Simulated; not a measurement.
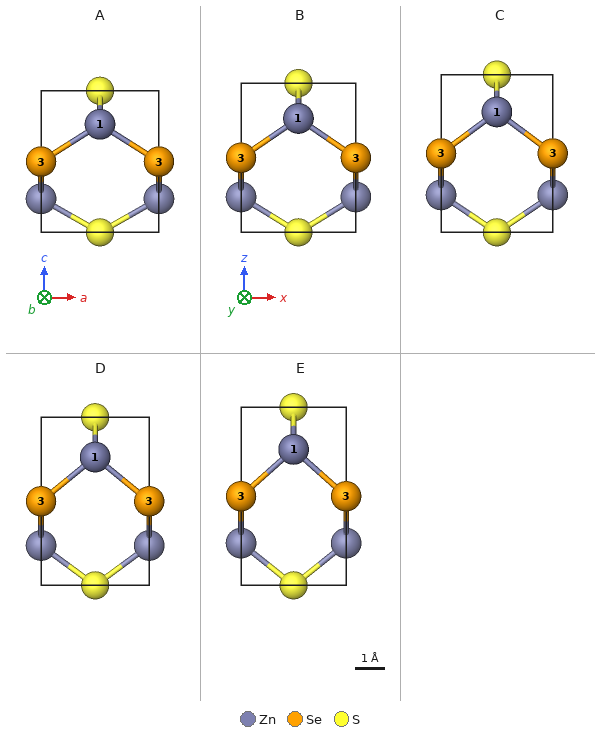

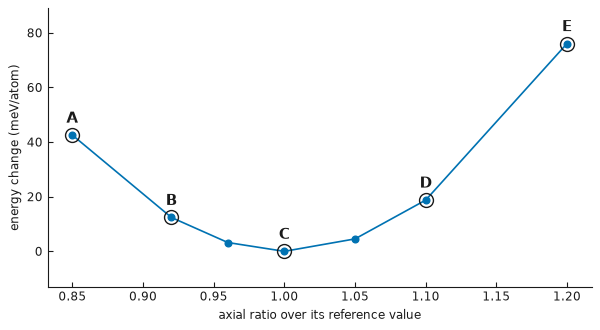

Crystalline Zn$_{2}$SeS (P-4m2): the ratio of the cell's length along z to its lengths across, counted as 1 for the reference, is changed at fixed volume (a c/a path), with the atoms kept at their fractional coordinates. x, y and z are the Cartesian axes of the input. The lettered frames are marked on the plot. The picture is a ball-and-stick view of the cell of the calculation, seen along the b axis.

Level of theory: DFT LDA, scalar-relativistic, plane waves, PAW. (plane-wave cutoff 420 eV; k-point mesh 8 × 8 × 6; occupations gaussian; smearing width 0.05 eV; no spin polarisation). Energies (free energies at the smearing named) are counted from the cell as listed in its source, which wasn't relaxed.

> Read off the main features of the energy profile.

Of the computed points the lowest is at the relative ratio 1.00, 0.0 meV/atom. The unrelaxed reference is under a pressure of −3.6 GPa. The distortion keeps the space group P-4m2. At the relative ratio 1.20 the cell of the drawing goes a 3.909 → 3.679 Å, b 3.909 → 3.679 Å, c 5.522 → 6.236 Å.

The computed points:

```tsv
axial ratio over its reference value	energy change (meV/atom)
0.85	42.6
0.92	12.4
0.96	3.2
1.00	0.0
1.05	4.6
1.10	18.8
1.20	76.1
```

Timing: 7 of the runs behind this (LDA single point; inputs of 4 atoms) took 6.6 to 7.4 s of wall time each (median 6.8 s), on one thread (processor not recorded). The program was a development build.
